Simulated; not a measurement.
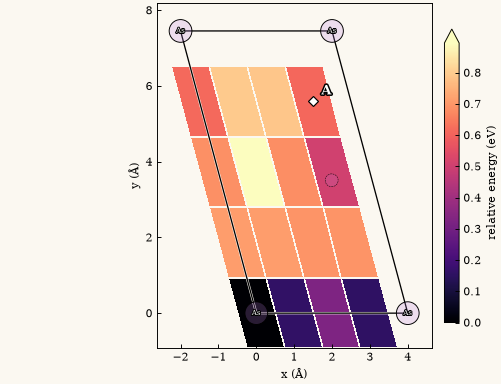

Cu on a GaAs(101) slab cut from the P6_3mc phase, its upper half relaxed before the scan (8 atoms of substrate and one adsorbate in a 1 × 1 cell). Cu is moved over the surface cell at a fixed height above a rigid substrate; the origin of the map has the adsorbate above As8; the height is held at 2.50 Å. Places are given modulo a cell vector. The map is drawn in real space over the plane of the surface. The grid has 4 × 4 points. All energies are given in eV relative to the lowest grid point. Energies and slopes of some neighbouring points disagree (a jump in structure or state, or too coarse a mesh). The magnetic moment jumps between some neighbouring points. With one adsorbate in each 1 × 1 cell, its nearest image is 4.0 Å away, so neighbouring adsorbates interact. At a fixed height the lowest place need not be the adsorption site. Method: DFT PBE+D3(BJ), scalar-relativistic, plane waves, PAW. Settings: cutoff 420 eV, k-mesh 7×4×1, gaussian smearing 0.05 eV, spin-polarised.

The picture shows one coloured cell a grid point, labelled circles for the atoms of the top layer and small ones for the second layer, the outline of one cell of the plane, one colour for all values above the top of the scale, the point A.

Which way does the force act at A, and how strong is it?

Answer. A, at (3/4, 3/4) of the cell vectors, is not a stationary point. The computed force is 0.29 eV/Å in the plane, pointing up and right in the picture (components 0.13 and 0.26 eV/Å).

PAW datasets: the set soft_1.

The run behind this (9 atoms in its input) took 38 min (wall time) on 4 threads of Arm Neoverse V1. Launch command: `dft run input.yaml --threads 4 --pin off --max-ram 12288MiB --backend cpu --events-out ev --progress --plain --runs-dir out`. The host was shared, and the program was a development build.
